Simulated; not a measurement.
# Al₁₁CrGa₁₂As₂₄: single-point calculation (part 1 of 3)

System: Al₁₁CrGa₁₂As₂₄ (defect cell, 48 atoms in the cell).
Method: DFT, PBE, plane waves, PAW, spin-polarised.

The structure derives from a Materials Project entry. Some settings of this run were made unusual or wrong on purpose.

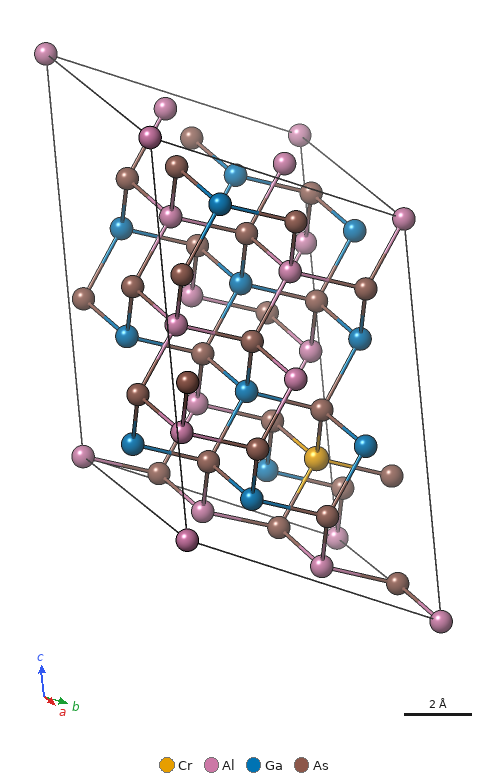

Fig. 1: The input geometry (ball-and-stick view of the cell of the calculation, seen slightly off an axis). An atom can appear more than once, as a periodic image.

**Outcome**

- outcome: converged
- electrons treated: 563
- free energy: −171251.7162 eV
- Fermi energy: 7.362 eV
- gap on the k-point mesh: 0.06 eV
- net moment of the cell: 3.00 μB
- integrated absolute moment: 3.97 μB
- largest force (length of the vector): 0.009 eV/Å
- hardware: 4 threads of Intel Xeon (Granite Rapids), 192 GiB of memory available, shared host
- wall time: 4.9 min (CPU time 18 min)
- peak memory: 7.1 GiB

**Remarks**

This input holds a deliberate fault: an extremely tight threshold (`scf.convergence.dr2_threshold`). The threshold was met all the same, at the cost of more iterations.

**Input**
```yaml
crystal:
  lattice:
    - [6.0857725796, -5.8560373951, 6.6239081436]
    - [6.0857725796, 5.8560373951, -6.6239081436]
    - [-6.0857725796, 8.1984523531, 6.6239081437]
  atoms:
    - { symbol: Cr, position: [0.4984844684, 0.7515467722, 0.2500312406], spin: 1.0 }
    - { symbol: Al, position: [0.8334234979, 0.0833948279, 0.2495856827] }
    - { symbol: Al, position: [0.3327191011, 0.8325261019, 0.4988149734] }
    - { symbol: Al, position: [0.6662888714, 0.1660958724, 0.4988149734] }
    - { symbol: Al, position: [0.1665842459, 0.9168809326, 0.749895158] }
    - { symbol: Al, position: [0.499652714, 0.2497259357, 0.7493786496] }
    - { symbol: Al, position: [0.9995280377, -0.0003063529, 0.9992216848] }
    - { symbol: Al, position: [0.1661908548, 0.4161621848, 0.2495856827] }
    - { symbol: Al, position: [1.0000465847, 0.5002923538, 0.5003389385] }
    - { symbol: Al, position: [0.8330142254, 0.5833109121, 0.749895158] }
    - { symbol: Al, position: [0.3331671606, 0.3340474295, 0.9998864224] }
    - { symbol: Al, position: [0.6658389929, 0.6667192618, 0.9998864224] }
    - { symbol: Ga, position: [0.7495288644, 0.8744857844, 0.6240146488] }
    - { symbol: Ga, position: [0.0836538495, 0.2083224474, 0.6253453282] }
    - { symbol: Ga, position: [0.5837204316, 0.9583481892, 0.875125618] }
    - { symbol: Ga, position: [0.9167774288, 0.2914051865, 0.875125618] }
    - { symbol: Ga, position: [0.4176334724, 0.0423072184, 0.1255045925] }
    - { symbol: Ga, position: [0.7503366534, 0.3750538606, 0.125390514] }
    - { symbol: Ga, position: [0.2503950108, 0.1245938806, 0.3749888914] }
    - { symbol: Ga, position: [0.4170228808, 0.5416914787, 0.6253453282] }
    - { symbol: Ga, position: [0.2510608693, 0.6258284009, 0.8768892702] }
    - { symbol: Ga, position: [0.0831973741, 0.7078711201, 0.1255045925] }
    - { symbol: Ga, position: [0.5838157317, 0.459020122, 0.3754365049] }
    - { symbol: Ga, position: [0.916416383, 0.7916207733, 0.3754365049] }
    - { symbol: As, position: [0.187097404, 0.9684953998, 0.1555928038] }
    - { symbol: As, position: [0.5206169196, 0.3031084066, 0.1561529829] }
    - { symbol: As, position: [0.0205414189, 0.0523777428, 0.4060060622] }
    - { symbol: As, position: [0.3536283194, 0.3854646434, 0.4060060622] }
    - { symbol: As, position: [0.8535199415, 0.1354675936, 0.6556333414] }
    - { symbol: As, position: [0.1876861414, 0.4693229638, 0.6570091052] }
    - { symbol: As, position: [0.6869997605, 0.2189720328, 0.9059717933] }
    - { symbol: As, position: [0.8530445764, 0.6355360633, 0.1561529829] }
    - { symbol: As, position: [0.6836241003, 0.7187771824, 0.4024012827] }
    - { symbol: As, position: [0.5201657478, 0.8021133999, 0.6556333414] }
    - { symbol: As, position: [0.0202652182, 0.5521444455, 0.9061099573] }
    - { symbol: As, position: [0.3539655119, 0.8858447391, 0.9061099573] }
    - { symbol: As, position: [0.9379424315, 0.8431643288, 0.7811067603] }
    - { symbol: As, position: [0.2716781799, 0.1770990723, 0.7818147039] }
    - { symbol: As, position: [0.7716005074, 0.926900577, 0.0315865423] }
    - { symbol: As, position: [0.1046859653, 0.2599860349, 0.0315865423] }
    - { symbol: As, position: [0.6050883983, 0.0086498251, 0.2807347914] }
    - { symbol: As, position: [0.9382836618, 0.3439299781, 0.2822136399] }
    - { symbol: As, position: [0.4382442744, 0.0930812694, 0.5313255438] }
    - { symbol: As, position: [0.6047156316, 0.510136524, 0.7818147039] }
    - { symbol: As, position: [0.439539155, 0.5954215303, 0.0349606854] }
    - { symbol: As, position: [0.2720849662, 0.6756463931, 0.2807347914] }
    - { symbol: As, position: [0.7717014535, 0.4271565017, 0.5319571122] }
    - { symbol: As, position: [0.1048006105, 0.7602556587, 0.5319571122] }
  host:
    lattice:
      - [2.0285908599, 1.171207479, 6.6239081436]
      - [-2.0285908599, 1.171207479, 6.6239081436]
      - [0.0, -2.342414958, 6.6239081436]
    atoms:
      - { symbol: Al, position: [0.9997345872, 0.9997345872, 0.9997345872] }
      - { symbol: Ga, position: [0.5001661657, 0.5001661657, 0.5001661657] }
      - { symbol: As, position: [0.124638629, 0.124638629, 0.124638629] }
      - { symbol: As, position: [0.6254616181, 0.6254616181, 0.6254616181] }
basis:
  ecutwfc: 420
  xc_grid: 2
kpoints:
  mp_grid: { grid: [2, 2, 2], shift: [0.5, 0.5, 0.5] }
hamiltonian:
  xc: pbe
scf:
  occupations: { method: gaussian, width: 0.01 }
  convergence: { dr2_threshold: 1.0e-20 }
  max_iter: 60
output:
  forces: true
  eigenvalues: true
magnetization:
  spin_polarized: true
```

Run as:
```bash
dft run input.yaml --threads 4 --pin off --max-ram 10240MiB --backend cpu --events-out ev --progress --plain --runs-dir out
```

**Output**
```
Engine: dft, x86_64-unknown-linux-gnu
Pseudopotentials: kind: paw
Pseudopotential: Cr, paw, valence charge 14, recommended cutoff 420 eV (normal), Cr.paw
Pseudopotential: Al, paw, valence charge 3, recommended cutoff 420 eV (normal), Al.paw
Pseudopotential: Ga, paw, valence charge 13, recommended cutoff 420 eV (normal), Ga.paw
Pseudopotential: As, paw, valence charge 15, recommended cutoff 420 eV (normal), As.paw
Functional definition: PBE
  parameter kappa = 0.804
  parameter beta = 0.06672455060314922
  exchange = pbe_x(kappa = kappa, mu = beta*pi^2/3)
  correlation = pbe_c(beta = beta)
Crystal: 48 atoms, lattice volume = 1133.118 Å³
Basis set: ecut = 420 eV, 22165 PW (Γ), exchange–correlation on 144×144×180 points (8 copies of the dense FFT grid, shifted against one another)
Bands: 339, of which v1, the nominal top of the filled ones, is band 282 counted from 1 (281 counted from 0)
Symmetry: 2 space group operations
Space group: Cm (ITA 8), of the structure as read, at distance tolerance 1.0e-4 Å
Magnetic group: BNS 8.32 (UNI 39), of the structure as read, at distance tolerance 1.0e-4 Å
k-points: 4 of 8 (time reversal used)
Non-local potential: Cr, projectors of the file, l = 0: 3, l = 1: 2, l = 2: 3, l = 3: 1
Non-local potential: Al, projectors of the file, l = 0: 2, l = 1: 2, l = 2: 1
Non-local potential: Ga, projectors of the file, l = 0: 2, l = 1: 2, l = 2: 3, l = 3: 1
Non-local potential: As, projectors of the file, l = 0: 2, l = 1: 2, l = 2: 3, l = 3: 1
PAW form: soft (Blöchl's): semilocal exchange-correlation on the pseudo side does not see the compensation charge
PAW one-centre angular grid: Cr, 590 points (default); XC on 64 Gauss nodes
PAW one-centre angular grid: Al, 110 points (default); XC on 64 Gauss nodes
PAW one-centre angular grid: Ga, 590 points (default); XC on 64 Gauss nodes
PAW one-centre angular grid: As, 590 points (default); XC on 64 Gauss nodes
Initial density: superposition of atomic densities (chi_scale 0.1, normalization cell)
Starting moments: Σ|m| = 1 μB on 1 of 48 sites
Initial wavefunctions: pseudopotential atomic-orbital guess
Functional: x = pbe(κ = 0.804, μ = 0.2195149727645171), c = pbe(β = 0.06672455060314922)
```
